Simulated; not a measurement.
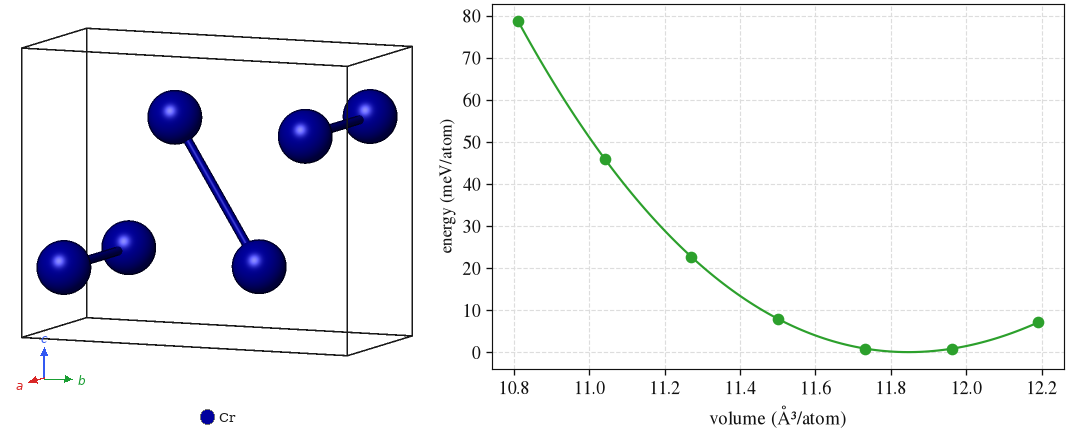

Plotted: energy against volume for Cr, space group Cmcm (No. 63). The conventional cell is drawn beside the plot.

The given structure:
```
Cr
1.0
     1.14705   -2.46703    0.00000
     1.14705    2.46703    0.00000
     0.00000    0.00000    4.06431
Cr
2
Cartesian
  1.1471 -1.8282 3.0482
  1.1471 1.8282 1.0161
```

Method: all-electron LAPW DFT, collinear spins; energies at scaled volumes of the given cell, shape and fractions fixed, counted from the fit's minimum, third-order Birch-Murnaghan fit. Level: PBE, collinear spin.

- k mesh: 13×13×7
- occupations: Fermi–Dirac
- smearing width: 0.05 eV
- potentials: all electron LAPW, scalar relativistic
- program settings: basis error eV/atom 0.0005

From this curve and the settings, what does the calculation give for the pressure at the same points?

The pressure falls from 26.35 GPa at volume 10.81 Å³/atom to −6.41 GPa at 12.19 Å³/atom, and changes sign near 11.85 Å³/atom.

```csv
volume (Å³/atom),pressure (GPa)
10.81,26.35
11.04,19.42
11.27,13.16
11.50,7.50
11.73,2.39
11.96,-2.23
12.19,-6.41
```

Limits of the calculation: the program warns: seeded moment not kept; the atomic fractions, and in a volume scan the shape, are frozen while scaling, which makes layered, chain and framework solids too stiff.

The PBE equation of state behind this (2 atoms in its input) took 2.4 min (wall time) on 2 threads of AMD EPYC 9R45 (Zen 5). The host was shared, and the program was a development build.
